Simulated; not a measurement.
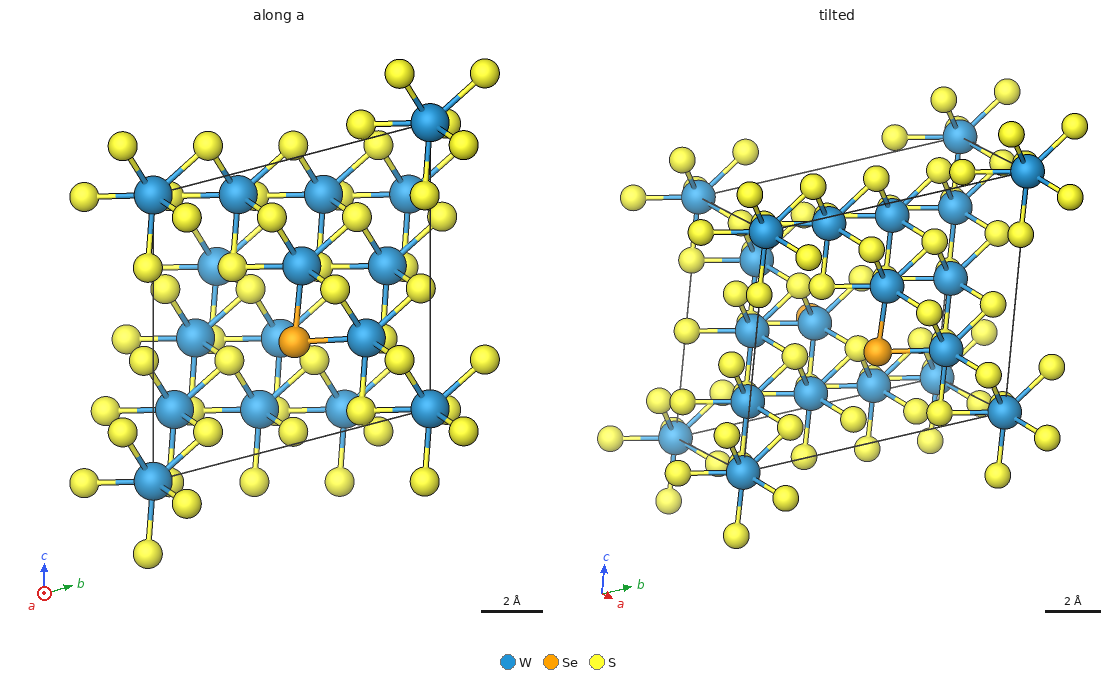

Structure drawing (ball-and-stick), viewed along the a axis and slightly off an axis. The parallelepiped is the simulation cell. Some atoms of the next cells are drawn as well.

W13SeS25, space group R3 (No. 146), a = 10.00 Å, b = 10.00 Å, c = 10.00 Å, α = 70.19°, β = 70.19°, γ = 70.19°.

Calculation details: unnamed code, DFT PBE, scalar-relativistic, plane waves, PAW; wavefunction cutoff 420 eV, 2×2×2 k-mesh, Gaussian smearing of 0.01 eV, no spin polarisation.

> What does the calculation say: metal or gapped?

A semiconductor at this level, with a gap of 2.05 eV on the k-mesh (the true edges may lie between mesh points, so the gap can be somewhat smaller).

The cell started as a structure listed in the Materials Project, repeated into a supercell with a point defect put in. The atoms were relaxed in a fixed cell with DFT PBE, scalar-relativistic, plane waves, PAW.

The PBE relaxation behind this (39 atoms in its input) needed 2.9 min of wall time on 4 threads of Arm Neoverse V2, with a peak memory of 3.4 GiB. The host was shared, and the program was a development build.
